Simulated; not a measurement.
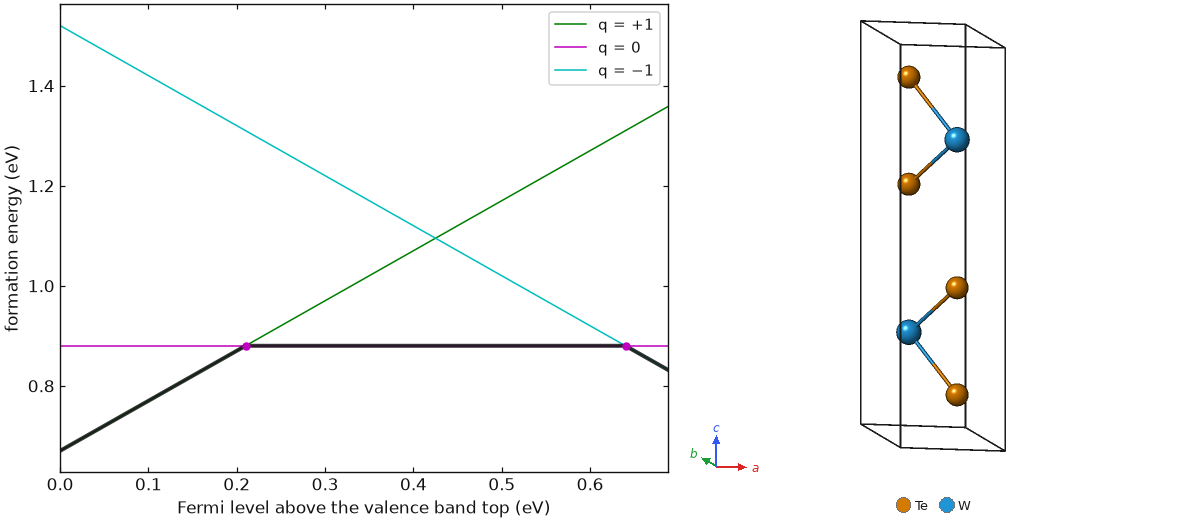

The figure shows the formation energy of each charge state against the Fermi level for substitution (removed W, added Fe) in Te₂W. The thick line follows the lowest charge state; the axis spans the host's computed gap. The cell is drawn beside the plot.

Cell as given: a = 3.500 Å, b = 3.500 Å, c = 13.743 Å, α = 90.00°, β = 90.00°, γ = 120.00°; 6 atoms.

Computed with an electronic-structure code: charge states of a point defect in a periodic supercell, each relaxed, energies over the elements' standard states with the Fermi level at the host's valence band top, point-charge and potential alignment terms added, no band filling term, levels over that top; plane waves with PAW datasets; energies extrapolated to zero smearing. Level: PBE with D3(BJ), allowed.

host atoms in supercell 42; wave cutoff 420 eV; k mesh 2×2×2; occupations Gaussian; smearing width 0.01 eV; k shift (0, 0, 0) (mesh steps); start displacement 0 Å; defect kind substitution; removed element W; added element Fe; defect place (0.3333, 0.6667, 0.25) (fraction of the host cell vector); host gap 0.688 eV; static dielectric xx yy zz (20.41, 20.41, 11.98).

Where do the charge transition levels lie?

Answer. The stable charge changes at 0.21 eV (+1/0) and 0.64 eV (0/−1) above the valence band top.

Which charge is stable in p-type, intrinsic and n-type conditions?

Answer. Of the charges run, the lowest is +1 at the valence band top, 0 at mid-gap and −1 at the conduction band bottom, 0.69 eV higher.

What is the formation energy at mid-gap?

Answer. With the Fermi level at mid-gap the formation energy is 0.9 eV against the elements' standard states.

Caveats: a crossing between the sampled k points may be missed; another magnetic order may lie lower; charged cell in a neutralising background; coarse k mesh; fractional moment from partly filled bands; narrow smearing for a metal; potential alignment in doubt; small supercell; symmetry that the supercell leaves at the site kept.

Wall time of the runs with 42 atoms in the input: PBE+D3(BJ) single point, 31 s on 4 threads of Arm Neoverse V2; PBE+D3(BJ) relaxation (3 runs), 6.4 to 10 min each on 4 threads of virtual AMD Turin (Zen 5). Launch command: `dft run input.yaml --threads 4 --pin off --max-ram 10240MiB --backend cpu --events-out ev --progress --plain --runs-dir out`. The times give a sense of scale, and aren't a controlled comparison. The machines were shared, so the times are rough. The program was a development build.
